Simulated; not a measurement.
Single-point calculation, with input and output: Cu

Cu (Fm-3m, 1 atom in the cell), computed with DFT PBEsol, scalar-relativistic, plane waves, PAW, no spin polarisation.

The structure derives from an entry of the Crystallography Open Database. It belongs to a series of runs on one base structure; here: volume × 0.94. Figures and captions count atoms from 1; the log counts them from 0 in places.

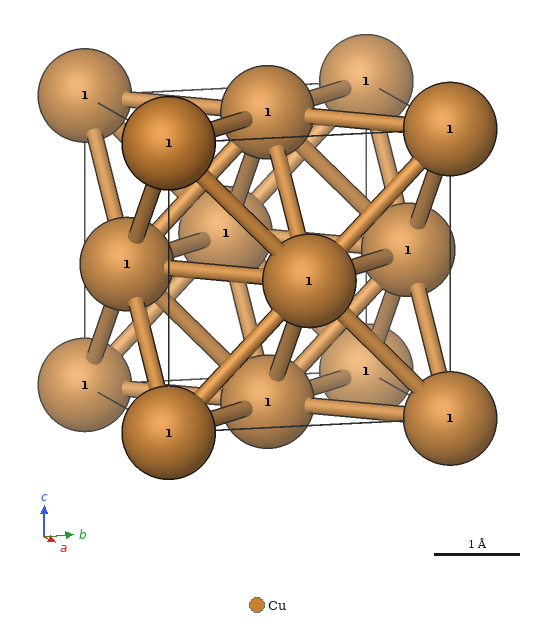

The structure (ball-and-stick view of the cell 4 times as large as that of the calculation, set on its symmetry axes, seen slightly off an axis; atoms are numbered from 1 in the order of the input). An atom can appear more than once, as a periodic image. Near neighbours in the periodic cell (some may lie outside the picture): Cu has 12 Cu at 2.47 Å.

## Summary

| quantity | value |
| --- | --- |
| outcome | converged |
| space group (tolerance 0.01 Å) | Fm-3m (225) |
| electrons treated | 19 |
| free energy | −6588.7500 eV |
| Fermi energy | 18.956 eV |
| gap on the k-point mesh | none (metallic) |
| pressure | 12.19 GPa |
| largest force (length of the vector) | under 0.001 eV/Å |
| hardware | 1 thread of Intel Xeon @ 2.50GHz (Skylake/Cascade Lake), 189 GiB of memory available, shared host |
| wall time | 5.1 s |
| peak memory | 0.33 GiB |

## Notes

The cell is under a pressure of 12.2 GPa at this level, so it is not at its volume of zero pressure.

## Input
```yaml
crystal:
  lattice:
    - [0.0, 1.745314897, 1.745314897]
    - [1.745314897, 0.0, 1.745314897]
    - [1.745314897, 1.745314897, 0.0]
  atoms:
    - { symbol: Cu, position: [0.0, 0.0, 0.0] }
basis:
  ecutwfc: 420
kpoints:
  mp_grid: { grid: [20, 20, 20] }
hamiltonian:
  xc: pbesol
scf:
  occupations: { method: gaussian, width: 0.1 }
output:
  forces: true
  stress: true
  eigenvalues: true
```

Launched with:
```bash
dft run input.yaml --threads 1 --pin off --max-ram 2560MiB --backend cpu --events-out ev --progress --plain --runs-dir out
```

## The program's output
```
Engine: dft, x86_64-unknown-linux-gnu
Pseudopotentials: kind: paw
Pseudopotential: Cu, paw, valence charge 19, recommended cutoff 420 eV (normal), Cu.paw
Functional definition: PBEsol
  exchange = pbesol_x
  correlation = pbesol_c
Crystal: 1 atoms, lattice volume = 10.633 Å³
Basis set: ecut = 420 eV, 181 PW (Γ), exchange–correlation on 36×36×36 points (8 copies of the dense FFT grid, shifted against one another)
Bands: 14, of which v1, the nominal top of the filled ones, is band 10 counted from 1 (9 counted from 0)
Symmetry: 48 space group operations
Space group: Fm-3m (ITA 225), of the structure as read, at distance tolerance 2.2e-5 Å
k-points: 256 of 8000
Non-local potential: Cu, projectors of the file, l = 0: 3, l = 1: 2, l = 2: 3, l = 3: 1
PAW form: soft (Blöchl's): semilocal exchange-correlation on the pseudo side does not see the compensation charge
PAW frozen core: Cu, regenerated for the run's functional, and the local potential with it (the file was generated under x = pbe(κ = 0.804, μ = 0.2195149727645171), c = pbe(β = 0.06672455060314922))
PAW one-centre angular grid: Cu, 590 points (default); XC on 64 Gauss nodes
Initial density: superposition of atomic densities (neutral atoms: chi_scale 0, normalization atom), corrected by the library's trained network
Initial wavefunctions: pseudopotential atomic-orbital guess
Functional: x = pbesol(κ = 0.804, μ = 0.12345679012345678), c = pbesol(β = 0.046)
SCF iter   1: F=—  HF=-6588.755304 eV  |F-HF|=—  |Δ(HF+E_count)|=         —  Δρ=2.00e-2  dr2=2.13e-2  ethr=1.77e-3  ⟨swp⟩=5.2  Hψ=18084  notcnv=0
preconditioner: auto → none  [metal: Δε(μ)=0.048 eV  Ē_g=18.223 eV  σ=0.100 eV  W_gap=0.26  n_scr=0 (ndim 8)  ℏωp=37.8 eV  f_vac=0.000  D(μ)=0.27/eV (n_scr^D=0)]
SCF iter   2: F=—  HF=-6588.750059 eV  |F-HF|=—  |Δ(HF+E_count)|=   5.24e-3  Δρ=1.11e-3  dr2=6.87e-5  ethr=1.12e-4  ⟨swp⟩=2.7  Hψ=7632  notcnv=0  defer=93
SCF iter   3: F=—  HF=-6588.750025 eV  |F-HF|=—  |Δ(HF+E_count)|=   3.45e-5  Δρ=9.59e-4  dr2=3.47e-5  ethr=3.62e-7  ⟨swp⟩=2.0  Hψ=5904  notcnv=0  defer=93
SCF iter   4: F=—  HF=-6588.750047 eV  |F-HF|=—  |Δ(HF+E_count)|=   2.21e-5  Δρ=6.03e-5  dr2=1.30e-7  ethr=1.83e-7  ⟨swp⟩=1.0  Hψ=3482  notcnv=0  defer=93
iter 5 did not close the SCF: its close was put off for the readings that it lacked (scf_convergence_deferred on its scf_iter line)
SCF iter   5: F=-6588.750046 eV  HF=-6588.750046 eV  |F-HF|=9.82e-11  |Δ(HF+E_count)|=   3.04e-7  Δρ=2.24e-6  dr2=2.02e-10  ethr=6.85e-10  ⟨swp⟩=2.0  Hψ=4294  notcnv=0  defer=93
SCF iter   6: F=-6588.750046 eV  HF=-6588.750046 eV  |F-HF|=0.00e0  |Δ(HF+E_count)|=  3.09e-10  Δρ=1.08e-7  dr2=4.06e-13  ethr=1.06e-12  ⟨swp⟩=2.4  Hψ=11636  notcnv=0
SCF 1 converged in 6 iterations: F = -6588.750046 eV  dr2 = 4.06e-13
  greatest PAW one-centre occupation: 1.000 electrons in one spin orbital (limit 2), on the Cu atom at site 0 (counted from 0), in its partial waves of l = 0
```

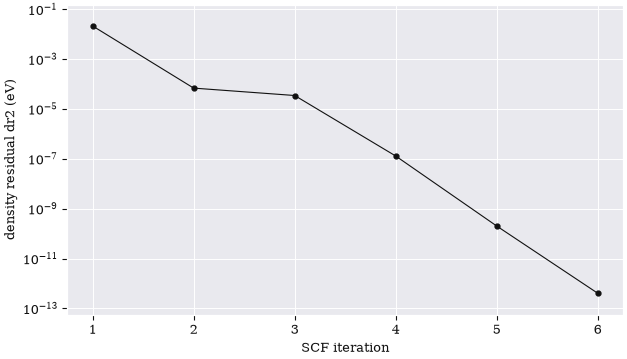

Convergence of the self-consistent field: density residual dr2 against the SCF iteration. The residual falls at every step.

```
SCF converged after 6 iterations
Free energy (F): -6588.750046 eV
Harris-Foulkes:  -6588.750046 eV  (|F-HF|=0.00e0)
Internal energy: -6588.748763 eV  (E = F + TS)
E sigma→0 (E₀):  -6588.749405 eV
Entropy (-TS):   -0.001284 eV (-1.284 meV/atom)
Fermi energy:    18.956050 eV
--- Per-component energies (eV) ---
  E_band       = -321.676814
  E_kinetic    = 301.610630
  E_local      = -3854.117626  (includes V_loc(G=0)·N_el)
  E_nonlocal   = 390.526335
  E_hartree    = 1702.074257
  E_xc         = -90.038064
  E_vxc        = -116.737700  (∫ρ·V_xc dr)
  E_paw        = -1625.105296  (= ΣΔE_a)
  E_vpaw       = -447.107208  (= ΣTr[D̂ρ^β])
  E_aug_tail   = 0.000260  (compensation charges beyond the density's cutoff)
  E_ewald      = -3413.905460
  E_core_change = 0.206202  (= ΣΔE_core)
  E_smearing   = -0.001284  (= −TS)
  E_closure    = -0.000000  (closes the sum)
  Σ components = -6588.750046   (vs F -6588.750046, Δ=0.00e0)
--- Forces (eV/Å), atoms counted from 1 ---
  atom   1  Cu    -0.00000000     0.00000000     0.00000000
  max |Σ_I F_I| component: 1.07e-31 eV/Å
--- Stress (GPa, compression-positive) ---
       12.193083       0.000000      -0.000000
        0.000000      12.193083       0.000000
        0.000000       0.000000      12.193083
  P = ⅓ Tr σ = 12.1931 GPa (121.931 kbar)
--- Band table (eV; the first three rows and the last of 256) ---
  k-point 0: bands = ["-93.5548", "-50.9869", "-50.9869", "-50.9869", "8.6824", "15.6201", "15.6201", "15.6201", "16.6130", "16.6130", "42.3951", "45.7035", "45.7035", "45.7035"]
  k-point 1: bands = ["-93.5543", "-50.9910", "-50.9875", "-50.9875", "8.7810", "15.5962", "15.6408", "15.6408", "16.6044", "16.6044", "41.9821", "44.3387", "45.3938", "45.3938"]
  k-point 2: bands = ["-93.5527", "-51.0027", "-50.9893", "-50.9893", "9.0737", "15.5298", "15.6965", "15.6965", "16.5849", "16.5849", "40.1331", "43.4078", "44.7892", "44.7892"]
  k-point 255: bands = ["-93.5244", "-51.0957", "-51.0957", "-51.0500", "14.2650", "14.9932", "14.9932", "16.5539", "17.4585", "25.5390", "25.5390", "27.7922", "28.6835", "48.6847"]
```
